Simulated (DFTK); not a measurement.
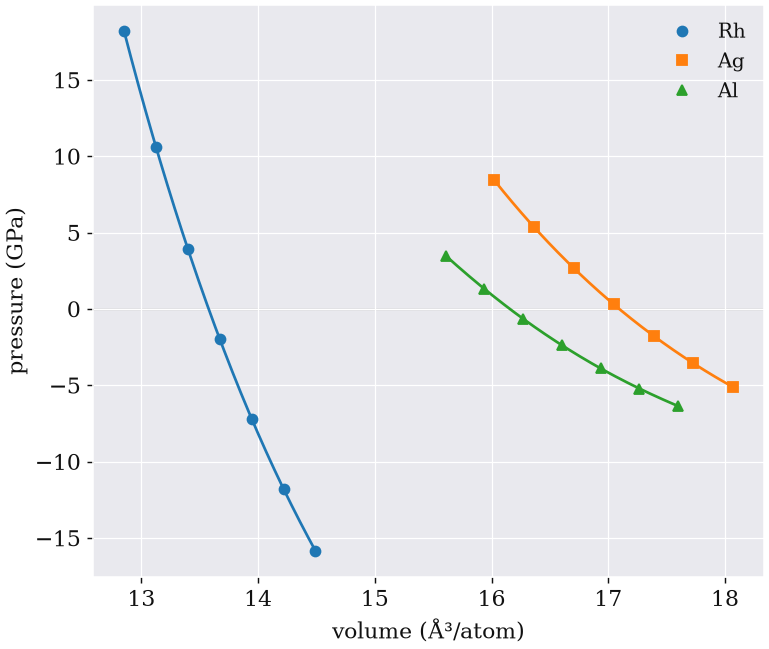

**Figure.** Pressure against volume, with one curve for each element, for Ag, Al and Rh (all in space group Fm-3m (No. 225)).

The fitted equilibrium volumes, smallest first, are Rh 13.577, Al 16.162, Ag 17.097 Å³/atom. The fitted bulk moduli, smallest first, are Al 93.2, Ag 108.2, Rh 287.7 GPa. For Rh, the pressure falls from 18.23 GPa at volume 12.85 Å³/atom to −15.84 GPa at 14.49 Å³/atom, and changes sign near 13.58 Å³/atom. For Ag, the pressure falls from 8.42 GPa at volume 16.03 Å³/atom to −5.12 GPa at 18.07 Å³/atom, and changes sign near 17.10 Å³/atom. For Al, the pressure falls from 3.50 GPa at volume 15.61 Å³/atom to −6.36 GPa at 17.60 Å³/atom, and changes sign near 16.16 Å³/atom.

Computed with DFTK 0.8.2: plane-wave DFT, no spin polarisation; energies at scaled volumes of the given cell, shape and fractions fixed, counted from the fit's minimum, third-order Birch-Murnaghan fit. Level: r2SCAN.

- k mesh: 7×7×7
- occupations: Fermi–Dirac
- smearing width: 0.05 eV
- potentials: sg15 pbe 1.2
- wave cutoff: 1225 eV

Keep in mind: coarse k mesh.

Timing: 3 timed runs behind this (r2SCAN equation of state) needed 7.4 to 7.9 min of wall time each, on one thread of AMD EPYC 7R32 (Zen 2) or Intel Xeon 6975P-C (Granite Rapids). Launch command: `julia --threads=1 run.jl`. The hosts were shared with other jobs.
